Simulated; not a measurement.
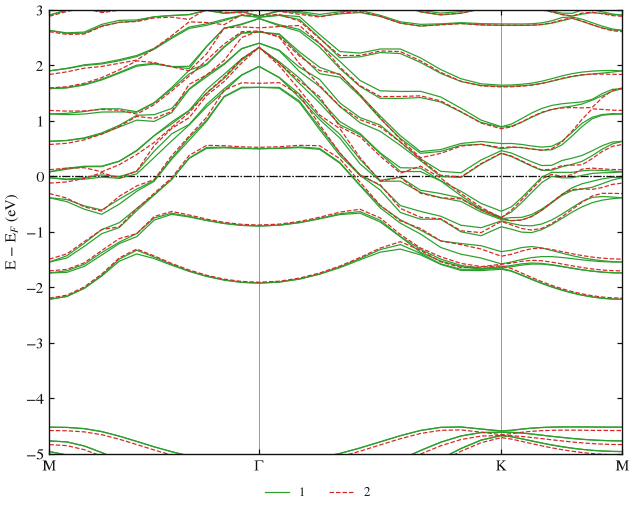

Band structures of a (111) slab cut from Li3Hg (Fm-3m), ended by Li planes, 12 atoms in the cell, by two methods on the same cell. Each is counted from its own Fermi level.

### Which curve is which? The methods: PBE, PBE+SOC.

1 is PBE+SOC; 2 is PBE. PBE+SOC gives a metal and PBE gives a metal. Spin-orbit coupling splits levels that are degenerate without it.

Settings. PBE+SOC: DFT PBE, spin-orbit coupling, plane waves, PAW, 9×9×1 k mesh, 420 eV cutoff. PBE: DFT PBE, scalar-relativistic, plane waves, PAW, no spin polarisation, 9×9×1 k mesh, 420 eV cutoff.

Timing: of two timed runs behind this (inputs of 12 atoms), the shorter took 1.9 min of wall time and the longer 17 min, on 2 threads of AMD EPYC 7R43 (Zen 3). The hosts were shared, and the program was a development build.
